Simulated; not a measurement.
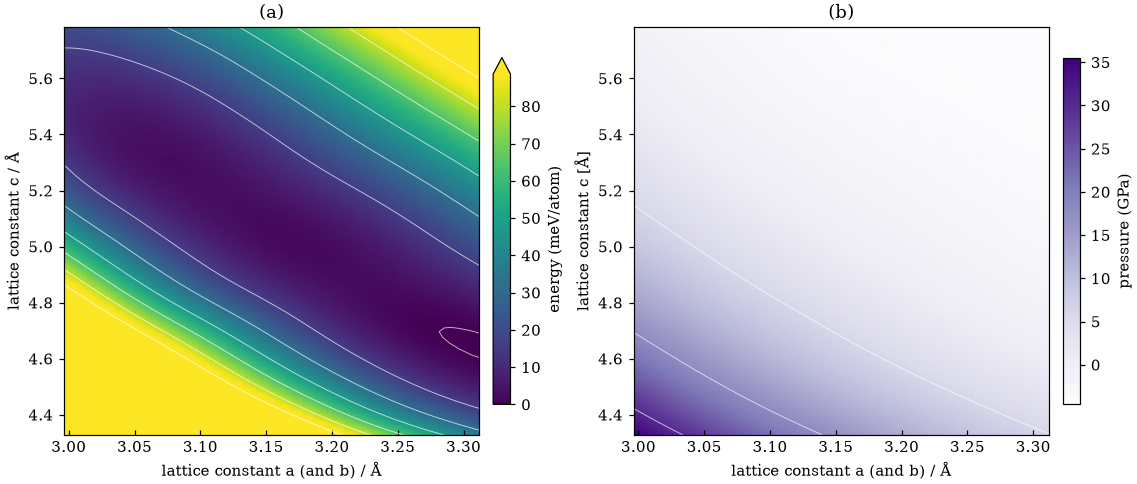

Hg (P6_3/mmc, No. 194; 2 atoms in the cell). The energy is mapped over the lattice constants a and c of the conventional cell. Coordinates scanned: (1) lattice constant a (and b); (2) lattice constant c. Nothing is relaxed (symmetry fixes all fractional coordinates). The scan uses a 9 × 9 grid. Points are written as (first, second). All energies are given in meV/atom relative to the lowest grid point. All numbers below come from DFT PBEsol+D3(BJ), scalar-relativistic, plane waves, PAW. Settings: cutoff 420 eV, k-mesh 18×18×10 in the order of the run's cell vectors, gaussian smearing 0.15 eV, no spin polarisation.

Panel (a) is the energy and panel (b) the computed pressure on the same grid.

In the figure: a smooth colour map with a few white contour lines, one colour for all values above the top of the scale. Between grid points the surface is interpolated.

> How does the pressure vary over the map, and what is it at the lowest grid point?

It runs from −4.6 GPa at (3.312 Å, 5.783 Å) to 35.5 GPa at (2.996 Å, 4.327 Å). At the lowest grid point, (3.312 Å, 4.691 Å), it is −0.6 GPa. That point lies on the edge of the scan.

Timing: the run behind this (2 atoms in its input) took 4.1 min of wall time on one thread of AMD EPYC 9R45 (Zen 5). Command: `dft run input.yaml --threads 1 --pin off --max-ram 2048MiB --backend cpu --events-out ev --progress --plain --runs-dir out`. The host was shared with other jobs. The program was a development build.
